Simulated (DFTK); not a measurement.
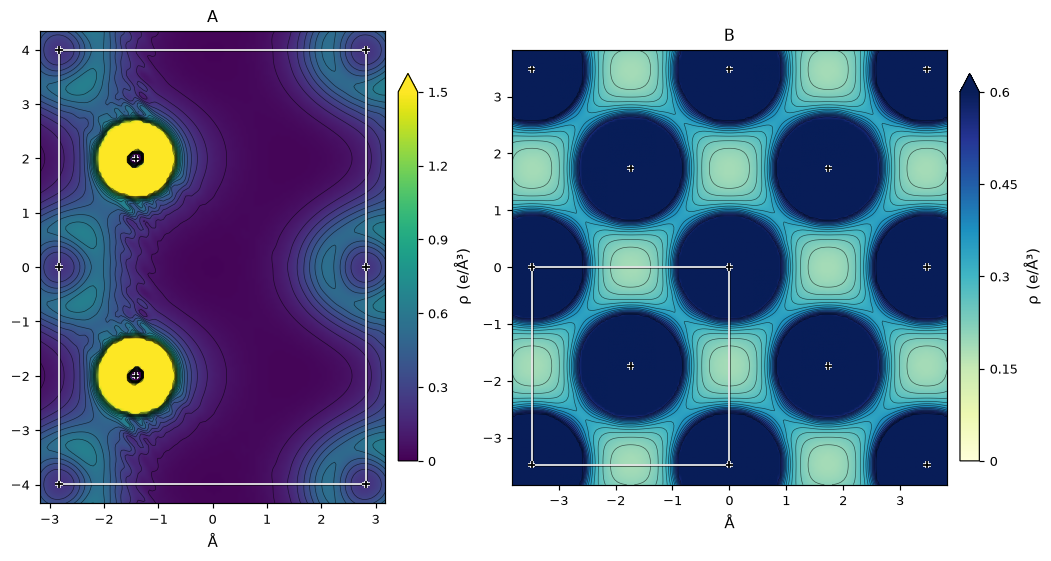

The valence charge density (pseudo) of 2 systems, each on a plane through atoms (crosses mark nuclei in the plane).

Level of theory: DFTK 0.8.2, Kohn-Sham DFT of a periodic cell, PBEsol, sg15-PBE-1.2.

System 1: GaAs, the (011) plane of the conventional cell. Space group F-43m.

System 2: Ni, the (010) plane of the conventional cell. Space group Fm-3m; a cell that goes back to a database of computed crystals (as listed there, or changed since), not necessarily the ambient phase; computed pressure about −2 GPa in this cell; spin-polarised.

Which map belongs to which system?

Panel A is system 1, GaAs: the plane holds As and Ga. Ga–As (2.45 Å): ρ is about 0.48 e/Å³ halfway. Panel B is system 2, Ni: the plane holds Ni. Ni–Ni (2.46 Å): ρ is about 0.33 e/Å³ halfway.

Of two timed runs behind this (PBEsol band structure), the shorter needed 90 s of wall time and the longer 13 min, on one thread of Intel Xeon 6975P-C (Granite Rapids) or Intel Xeon at 2.5 GHz (Skylake/Cascade Lake). The hosts were shared, so the times are rough.
